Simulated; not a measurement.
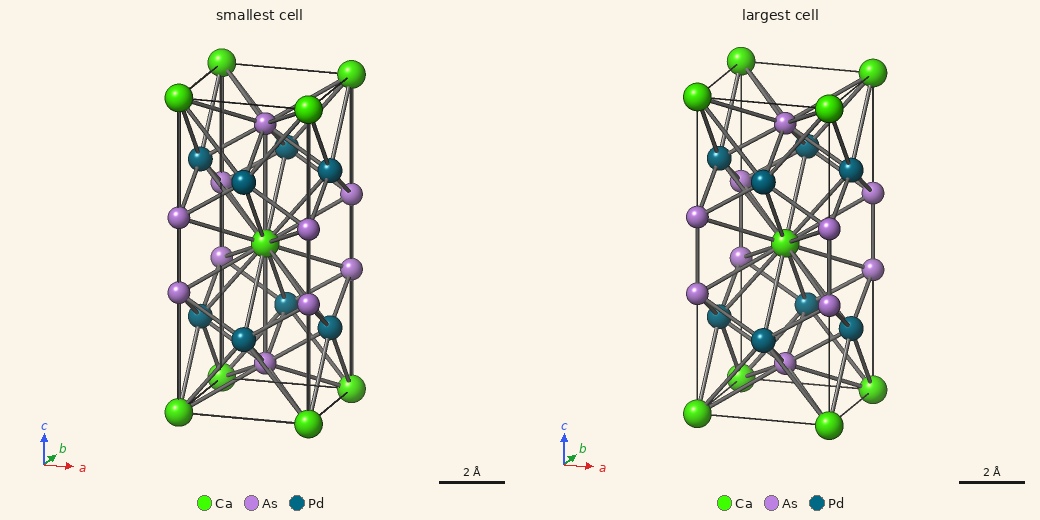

CaAs₂Pd₂, ThCr₂Si₂ type, space group I4/mmm (No. 139), relaxed (cell and atoms, zero pressure) with four choices of dispersion term on top of PBEsol; the smallest and the largest of the relaxed conventional cells are drawn to one scale (sticks follow a distance rule). The start was a structure listed in the Materials Project.

Alike in all runs: unnamed code; functional PBEsol; potentials built-in PAW; cutoff 420 eV; k mesh 9 × 9 × 9 on the run's cell of 5 atoms; occupations fermi-dirac, width 0.05 eV; no spin polarisation; no spin-orbit coupling. All runs are metallic.

```tsv
level	volume (Å³/atom)	a (Å)	c (Å)
D4	18.18	4.243	10.097
D3(BJ)	?	?	?
D3(BJ)-ATM	17.90	4.216	10.068
none	18.53	4.276	10.130
```

Fill in the row of D3(BJ).

Volume 17.76 Å³/atom; a 4.203 Å; c 10.054 Å. That is the smallest volume of all.

Order the levels by the relaxed volume, smallest first.

D3(BJ) (17.76 Å³/atom), D3(BJ)-ATM (17.90 Å³/atom), D4 (18.18 Å³/atom), none (18.53 Å³/atom). Rows within a few tenths of a per cent can't be told apart.

Caveat: the plane-wave basis is chosen anew once the cell has moved, so the energies of steps on either side of that aren't comparable; pairwise dispersion terms can overbind metals strongly.

Time and hardware: 4 timed runs behind this (inputs of 5 atoms) needed 89 s to 1.7 min of wall time each, on one thread of Intel Xeon at 2.3 GHz. Among them: PBEsol+D4 cell relaxation, 89 s; PBEsol cell relaxation, 96 s; PBEsol+D3(BJ) cell relaxation, 1.7 min. The times give a sense of scale, and aren't a controlled comparison. The hosts were shared, so the times are rough. The program was a development build.
